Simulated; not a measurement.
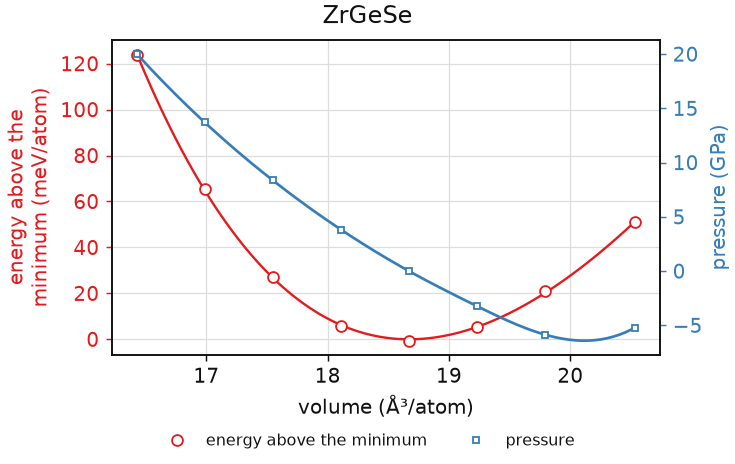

Energy above the minimum and pressure against volume for ZrGeSe, space group P4/nmm (No. 129).

A third-order Birch–Murnaghan fit gives V0 = 18.67 Å³/atom, B0 = 110 GPa and B′ = 5.9. The energy above the minimum is 123.9 meV/atom at volume 16.427 Å³/atom and 50.9 meV/atom at 20.534 Å³/atom; the lowest computed point is at volume 18.668 Å³/atom (−0.6 meV/atom), in a single well. The pressure goes from 20.01 GPa at volume 16.427 Å³/atom to −5.21 GPa at 20.534 Å³/atom, not monotonically, with a low of −5.85 GPa at 19.788 Å³/atom, and changes sign near 18.67 Å³/atom. The solid is metallic at every point.

Method: third-order Birch-Murnaghan fit to density functional energies at scaled volumes of the given relaxed cell, shape and atoms relaxed at each volume (as far as symmetry leaves them free); energies count from the fitted minimum; plane waves with PAW datasets, Γ-centred k mesh. Level: PBEsol, no spin polarisation.

wave cutoff 420 eV; k mesh 10×10×6; occupations Gaussian; smearing width 0.1 eV.

Cell as given: a = 3.681 Å, b = 3.681 Å, c = 8.267 Å, α = 90.00°, β = 90.00°, γ = 90.00°; 6 atoms.

Note: poor fit.

Wall-clock times with 6 atoms in the input, where recorded: PBEsol fixed-volume relaxation (6 runs), 53 s to 1.8 min each on 1 to 2 threads; PBEsol cell relaxation, 90 s on 2 threads. They ran on Arm Neoverse V2. The times give a sense of scale, and aren't a controlled comparison. The hosts were shared, and the program was a development build.
